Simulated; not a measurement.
A series of calculations on CuO

### Relaxation

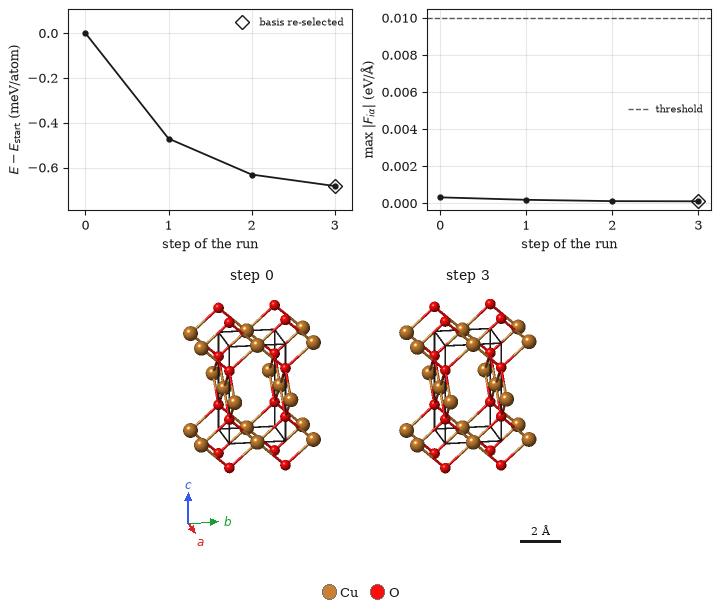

First and last geometry of a relaxation of crystalline CuO (set up in C2/c), with the history of the run. Style: ball-and-stick. Shown: the cell of the calculation, slightly off an axis.

Case: volume × 0.97, shape and atoms relaxed.

These are results of DFT PBEsol, scalar-relativistic, plane waves, PAW, not measurements. Set-up: plane-wave cutoff 420 eV; k-point mesh 14 × 14 × 8; occupations gaussian; smearing width 0.1 eV; no spin polarisation; cell relaxed at fixed volume; force threshold 0.01 eV/Å; at most 30 steps.

Read the history and describe the run.

Answer. It converged. No atom moves by more than 0.005 Å relative to the cell. The drawn cell changes at constant volume: a = b 2.865 → 2.852 Å (−0.4 %), c 5.041 → 5.086 Å (+0.9 %). The space group, which depends on the tolerance, stays Cccm (No. 66). After 2 accepted moves (3 points after the start) the energy has fallen by 0.7 meV per atom. Largest force component: 0.00032 eV/Å at the start, 0.00011 eV/Å at the end. The pressure goes from 5.68 to 5.00 GPa. The SCF was repeated once at an unchanged geometry on a basis and grid sized afresh for the cell, which shifted the energy by 0.1 meV per atom at most.

```json
{"step": "0", "E − E(0), meV/atom": "0.00", "largest force component, eV/Å": "0.0003", "pressure, GPa": "5.68", "note": ""}
{"step": "1", "E − E(0), meV/atom": "-0.47", "largest force component, eV/Å": "0.0002", "pressure, GPa": "5.34", "note": ""}
{"step": "2", "E − E(0), meV/atom": "-0.63", "largest force component, eV/Å": "0.0001", "pressure, GPa": "4.99", "note": ""}
{"step": "3", "E − E(0), meV/atom": "-0.68", "largest force component, eV/Å": "0.0001", "pressure, GPa": "5.00", "note": "same geometry, new basis"}
```

### Relaxation

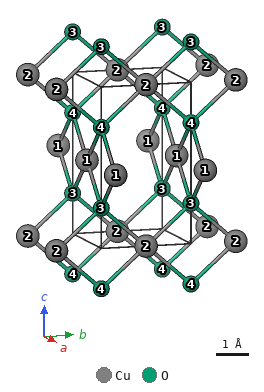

A crystal of CuO (set up in C2/c), before the relaxation. The picture is a ball-and-stick view of the cell of the calculation, seen slightly off an axis.

Case: volume × 1.06, shape and atoms relaxed.

Method: DFT PBEsol, scalar-relativistic, plane waves, PAW.

Input
```yaml
crystal:
  lattice:
    - [2.9624148889, -0.0176875776, -0.0043994708]
    - [0.0225117963, 2.9623750127, -0.004381792]
    - [0.0099138568, 0.0097974358, 5.1514497838]
  atoms:
    - { symbol: Cu, position: [0.5, 0.0, 0.5] }
    - { symbol: Cu, position: [0.0, 0.5, 0.0] }
    - { symbol: O, position: [0.0001664684, 0.99982987, 0.2499999127] }
    - { symbol: O, position: [0.9998335316, 0.00017013, 0.7500000873] }
basis:
  ecutwfc: 420
kpoints:
  mp_grid: { grid: [14, 14, 8] }
hamiltonian:
  xc: pbesol
scf:
  occupations: { method: gaussian, width: 0.1 }
output:
  forces: true
  stress: true
  eigenvalues: true
relax:
  adjacent_minimum: "off"
  f_tol: 0.01
  max_steps: 30
  cell: { stress_tol: 0.1, fix: [volume] }
```

Run as
```bash
dft run input.yaml --threads 1 --pin off --max-ram 2560MiB --backend cpu --events-out ev --progress --plain --runs-dir out
```

### What does the optimiser find from here?

The atoms keep their places relative to the cell (all moves are under 0.005 Å). The drawn cell changes at constant volume: a = b 2.962 → 2.973 Å (+0.4 %), c 5.151 → 5.114 Å (−0.7 %). The space group, which depends on the tolerance, stays P4_2/mmc (No. 131). The energy falls by 0.5 meV per atom in 2 accepted moves (3 points after the start). Largest force component: 0.00053 eV/Å at the start, 0.00022 eV/Å at the end. Pressure: −8.40 GPa at the start and −8.00 GPa at the end. The SCF was repeated once at an unchanged geometry on a basis and grid sized afresh for the cell, which shifted the energy by less than 0.05 meV per atom at most. Cost: 2.7 min on 1 thread of Arm Neoverse V2, with other jobs on the host, peak memory 0.98 GiB.

History of the run:

| step | E − E(0), meV/atom | largest force component, eV/Å | pressure, GPa | note |
| --- | --- | --- | --- | --- |
| 0 | 0.00 | 0.0005 | -8.40 |  |
| 1 | -0.40 | 0.0004 | -8.14 |  |
| 2 | -0.46 | 0.0002 | -8.00 |  |
| 3 | -0.47 | 0.0002 | -8.00 | same geometry, new basis |

### A change

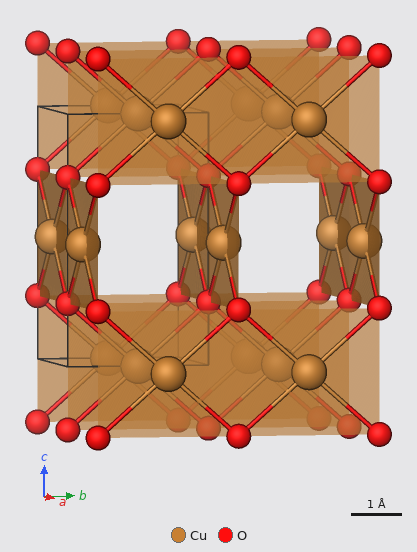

This is solid CuO. Style: polyhedral. Shown: the cell of the calculation, repeated 2 × 2 × 1 with one cell outlined, from a free direction.

All numbers below come from DFT PBEsol, scalar-relativistic, plane waves, PAW. (plane-wave cutoff 420 eV; k-point mesh 14 × 14 × 8; occupations gaussian; smearing width 0.1 eV; no spin polarisation)

The variant: The volume is changed by −6.0 %. The cell's shape and the atoms are relaxed at that volume.

### What is the effect?

Cell: a = b 2.894 → 2.808 Å (−3.0 %), c 5.092 → 5.086 Å (−0.1 %). Volume −6.0 %. No atom moves by more than 0.005 Å relative to the cell. Among the bonded contacts that change: Cu–O 1.927 → 1.894 Å. The space group, which depends on the tolerance, stays Cccm (No. 66). It costs 20.3 meV per atom. The pressure goes from 0.0 to 10.7 GPa.

The changed structure in the same view:

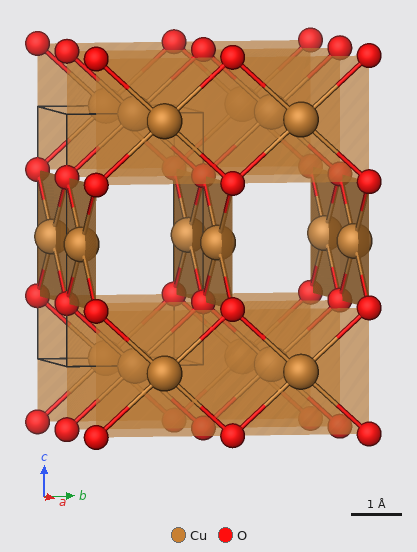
